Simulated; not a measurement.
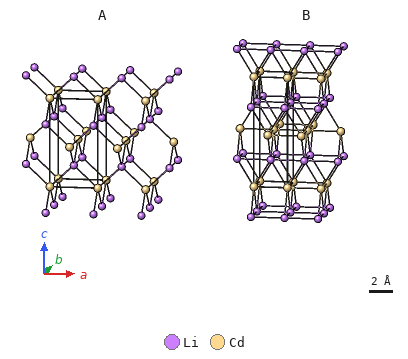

Two geometries of solid LiCd (set up in I-4m2) (coarse preliminary run), drawn at one scale. One is the start of a relaxation, the other its converged end. The picture is a ball-and-stick view of the conventional cell (2 times the calculation's cell), repeated 2 × 1 × 1 with one cell outlined, seen slightly off an axis. Lengths and directions refer to the drawn axes.

Method: DFT PBE, scalar-relativistic, plane waves, PAW. Settings: plane-wave cutoff 420 eV; k-point mesh 6 × 6 × 6; occupations gaussian; smearing width 0.1 eV; no spin polarisation; cell and atoms relaxed; force threshold 0.0325 eV/Å; at most 70 steps.

Question: Which geometry has the lower energy?

Answer: Structure B is the relaxed one. Case: 2 of 3 Li taken out, relaxed. The atoms keep their places relative to the cell (all moves are under 0.005 Å). Cell: a = b 4.304 → 3.020 Å (−29.8 %), c 7.953 → 9.867 Å (+24.1 %). Volume −38.9 %. Some distances before and after: Li–Li 4.304 → 3.020 Å, Cd–Cd 4.304 → 3.020 Å, Cd–Li 2.930 → 2.892 Å. Bond angles that change, for instance: Cd–Li–Cd 94.5° → 62.9°, Li–Cd–Li 94.5° → 62.9°, Li–Cd–Li 117.4° → 136.7°. The space group stays I-4m2 (No. 119). The energy falls by 387 meV per atom in 10 accepted moves (13 points after the start). All forces vanish by symmetry, so only the cell relaxes. Pressure: −1.74 GPa at the start and 0.01 GPa at the end. The line search rejected the trial step at point 8 of the run, counted from 0. The SCF was repeated twice at an unchanged geometry on a basis and grid sized afresh for the cell, which shifted the energy by 5.2 meV per atom at most.

Time and hardware: the PBE cell relaxation behind this (2 atoms in its input) took 26 s (wall time) on 2 threads of Arm Neoverse V2, with a peak memory of 0.37 GiB. The command was `dft run input.yaml --threads 2 --pin off --max-ram 5120MiB --backend cpu --events-out ev --progress --plain --runs-dir out`. The host was shared with other jobs. The program was a development build.
